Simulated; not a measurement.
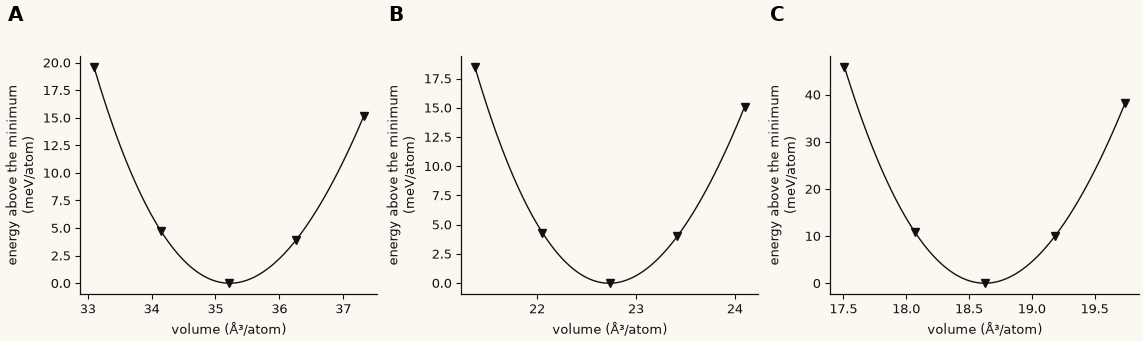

Each panel shows the energy above the minimum against volume for one of these solids: InSb, F-43m (No. 216); Ta, Fm-3m (No. 225); ZnSe, F-43m (No. 216).

Method: third-order Birch-Murnaghan fit to density functional energies at scaled volumes of the given relaxed cell, shape and atoms relaxed at each volume (as far as symmetry leaves them free); energies count from the fitted minimum; plane waves with PAW datasets, Γ-centred k mesh. Level: r2SCAN, no spin polarisation.

Which panel belongs to which solid?

A is InSb (energy above the minimum from 0.0 meV/atom to 19.6 meV/atom, V0 35.22 Å³/atom, B0 43.4 GPa); B is ZnSe (energy above the minimum from 0.0 meV/atom to 18.5 meV/atom, V0 22.73 Å³/atom, B0 65.3 GPa); C is Ta (energy above the minimum from 0.0 meV/atom to 45.9 meV/atom, V0 18.63 Å³/atom, B0 200 GPa).

For InSb, limits of the calculation: a crossing between the sampled k points may be missed; the gap is small or closes, and spin-orbit coupling could change it.

Wall time of the runs, where recorded: r2SCAN single point (12 runs), 5.7 to 20 s each on one thread; r2SCAN cell relaxation (3 runs), 5.8 to 30 s each on 1 to 2 threads. They ran on Arm Neoverse V1 or Intel Xeon 6975P-C (Granite Rapids). Each time covers all that its run computed. The hosts were shared with other jobs. The program was a development build.
